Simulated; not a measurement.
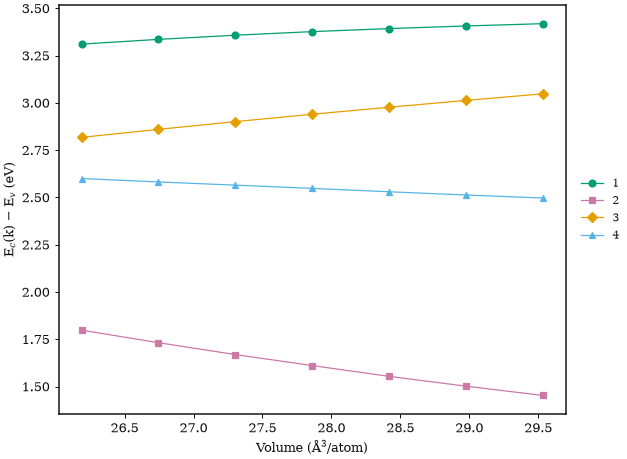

Lowest conduction level at each named k point, counted from the valence-band top at Γ. The curves are numbered.

System: zincblende CuI, space group F-43m, 2 atoms in the primitive cell. The cell is scaled uniformly. Computed with an electronic-structure code: r2SCAN, all-electron LAPW, no spin polarisation, no spin-orbit coupling, 8×8×8 k mesh.

Q: Which curve belongs to which k point: K, L, X and Γ?

A: 1 is K; 2 is Γ; 3 is X; 4 is L. Γ falls by 0.35 eV, L falls by 0.10 eV, X rises by 0.23 eV and K rises by 0.11 eV.

Q: Which of these conduction levels is lowest, and does that change?

A: The lowest is the one at Γ, over the whole range, so among these points the gap stays direct.

Spin-orbit coupling is left out, which matters for I. LDA, GGA and most meta-GGA functionals understate gaps.

Cost: 7 timed runs behind this (r2SCAN single point; inputs of 2 atoms) needed 21 to 23 s of wall time each (median 21 s), on one thread of Intel Xeon Platinum 8259CL (Skylake/Cascade Lake). The hosts were shared, and the program was a development build.
